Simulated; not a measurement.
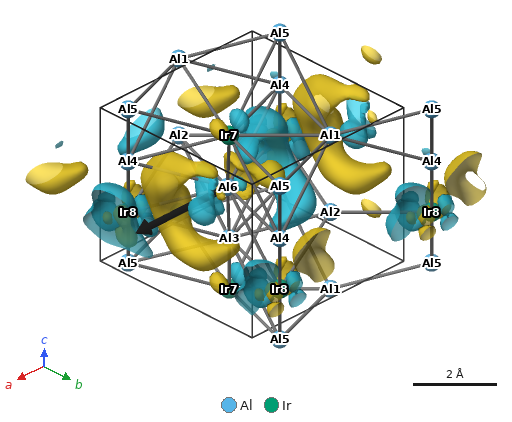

*Al$_{3}$Ir. Al6 was moved by 0.05 Å along [1 0 0] in the axes of the cell drawn (arrow, not to scale). Change of the density less the rigid motion of the neutral atom's own density: yellow surfaces at +0.0015 and cyan ones at −0.0015 e/Å³, in the cell of the calculation (origin moved) seen along [111].*

Space group P6_3/mmc; the calculation finds a residual pressure of about 3 GPa at this fixed cell. The cell comes from a database of computed structures, not from a measurement.

Level of theory: DFT PBE, scalar-relativistic, plane waves, PAW.

Core electrons are frozen (PAW), so the fields are smoothed inside the atomic spheres.

Input file:

```
crystal:
  lattice:
    - [4.2701256675, 0.0, 0.0]
    - [-2.1350628337, 3.6980373054, 0.0]
    - [0.0, 0.0, 7.74077817]
  atoms:
    - { symbol: Al, position: [0.0, 0.0, 0.25] }
    - { symbol: Al, position: [0.0, 0.0, 0.75] }
    - { symbol: Al, position: [0.33333333, 0.66666667, 0.57989058] }
    - { symbol: Al, position: [0.66666667, 0.33333333, 0.07989058] }
    - { symbol: Al, position: [0.66666667, 0.33333333, 0.42010942] }
    - { symbol: Al, position: [0.3450425873, 0.66666667, 0.92010942] }
    - { symbol: Ir, position: [0.33333333, 0.66666667, 0.25] }
    - { symbol: Ir, position: [0.66666667, 0.33333333, 0.75] }
basis:
  ecutwfc: 420
  fft_grid_basis: typed
kpoints:
  mp_grid: { grid: [9, 9, 6] }
hamiltonian:
  xc: pbe
scf:
  occupations: { method: gaussian, width: 0.05 }
output:
  forces: true
  stress: true
  eigenvalues: true
  bader: true
  write_density: true
  volumetric_format: npy
```

Run with:

```sh
dft run input.yaml --threads 2 --pin off --max-ram 4096MiB --backend cpu --events-out ev --progress --plain --runs-dir out
```

The picture shows the cell of the calculation (origin moved) (a = 4.27 Å, b = 4.27 Å, c = 7.74 Å, α = 90.00°, β = 90.00°, γ = 120.00°).

Question: Describe the electronic response.

Answer: About 0.02 e is rearranged in the cell. Outside the cores the largest gain, 0.004 e/Å³, lies 1.3 Å from an iridium nucleus and 1.5 Å from an aluminium one, and the largest loss, 0.004 e/Å³, lies 1.3 Å from an iridium nucleus and 1.6 Å from an aluminium one.

Question: How much does the computed force on the atom change?

Answer: The force on it changes by 0.28 eV/Å along the move, against it: a stiffness of about 5.6 eV/Å² for this sublattice shift.

Time and hardware: of two timed runs behind this (inputs of 8 atoms), the shorter took 84 s of wall time and the longer 2.5 min, on 2 threads of Arm Neoverse N1. The hosts were shared with other jobs. The program was a development build.
